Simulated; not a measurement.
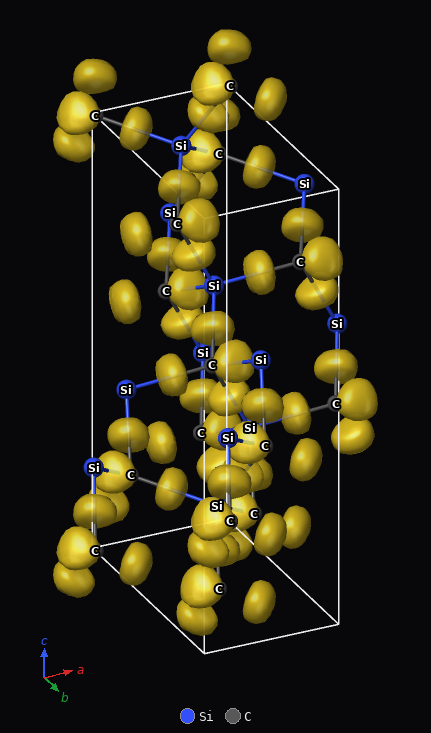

The picture shows: SiC. Isosurface of the electron localisation function at 0.85 (yellow), seen at an oblique angle. Core shells and regions of very low density are left out. Sticks mark near contacts.

Space group Cmc2₁; a cell that goes back to a database of computed crystals (as listed there, or changed since), not necessarily the ambient phase; not relaxed (largest force 0.6 eV/Å).

All numbers below come from DFT r2SCAN, scalar-relativistic, plane waves, PAW.

Core electrons are frozen (PAW), and the valence fields are smoothed inside the atomic spheres.

The calculation's input:

```
crystal:
  lattice:
    - [3.0775593349, 0.0, 0.0]
    - [-1.5387796674, 2.6652445657, 0.0]
    - [0.0, 0.0, 10.076769142]
  atoms:
    - { symbol: Si, position: [0.6948066734, 0.3896133468, 0.9378376197] }
    - { symbol: Si, position: [0.3051933266, 0.6103866532, 0.4378376197] }
    - { symbol: Si, position: [-0.0125674645, -0.025134929, 0.6878931817] }
    - { symbol: Si, position: [0.0125674645, 0.025134929, 0.1878931817] }
    - { symbol: C, position: [0.658368236, 0.316736472, 0.7498040034] }
    - { symbol: C, position: [0.341631764, 0.683263528, 0.2498040034] }
    - { symbol: C, position: [-0.0278642838, -0.0557285677, 0.5004641952] }
    - { symbol: C, position: [0.0278642838, 0.0557285677, 0.0004641952] }
basis:
  ecutwfc: 500
kpoints:
  mp_grid: { grid: [12, 12, 4] }
hamiltonian:
  xc: r2scan
scf:
  occupations: { method: gaussian, width: 0.05 }
output:
  forces: true
  stress: true
  eigenvalues: true
  write_density: true
  write_potential: true
  elf: true
  volumetric_format: npy
```

Command:

```sh
dft run input.yaml --threads 2 --pin off --max-ram 5120MiB --backend cpu --events-out ev --progress --plain --runs-dir out
```

Below, planes, directions and counts refer to the conventional cell (a = 3.08 Å, b = 5.33 Å, c = 10.08 Å, α = 90.00°, β = 90.00°, γ = 90.00°).

> Identify the bonds, lone pairs and shells in this picture.

At this value the surface marks out 32 regions between bonded C–Si atoms (shared pairs), counted in one cell of 16 atoms. Any copies at cell faces, edges or corners count once. Along the contacts the grid gives the following. Si–C (1.86 Å): the ELF peaks at about 0.95 between the atoms, as expected for a shared electron pair. Si–C (1.90 Å): the ELF peaks at about 0.95 between the atoms (a shared electron pair).

> Does the calculation give a band gap?

It is gapped, with a Kohn–Sham gap of 2.4 eV on the k-point mesh, an upper bound to the gap of this method.

Time and hardware: the r2SCAN single point behind this (8 atoms in its input) took 29 s of wall time on 2 threads of Intel Xeon Platinum 8375C (Ice Lake), with a peak memory of 0.69 GiB. The host was shared, and the program was a development build.
